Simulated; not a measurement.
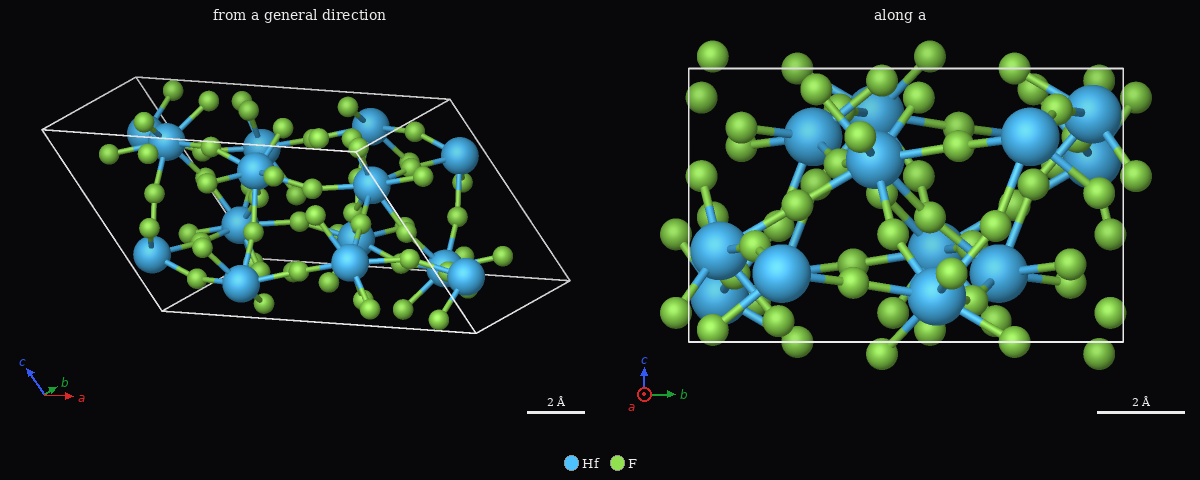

An orthographic ball-and-stick view of the structure, from a general direction and along the a axis. Lines trace the edges of the conventional unit cell.

Cell parameters: a = 11.89 Å, b = 10.00 Å, c = 7.76 Å, α = 90.00°, β = 125.84°, γ = 90.00°.

Bonding distances used: F–Hf up to 2.65 Å (cut-off distances).

The composition is HfF₄.

Q: Which Bravais lattice does it have?

A: Base-centred monoclinic.

Q: To which atoms is each F bonded?

A: Two Hf at about 2.1 to 2.2 Å.

Q: How many neighbours does Hf have, and of what kind?

A: Each Hf has eight F at about 2.1 to 2.2 Å.

Q: Describe the connectivity.

A: The bonds build a three-dimensional framework.

The structure comes from a structure listed in the Materials Project. The geometry comes from a coarse first relaxation with DFT PBE, scalar-relativistic, plane waves, PAW.

Timing: the PBE cell relaxation behind this (30 atoms in its input) took 5.6 min of wall time on 4 threads of Arm Neoverse V2, with a peak memory of 2.4 GiB. The host was shared with other jobs. The program was a development build.
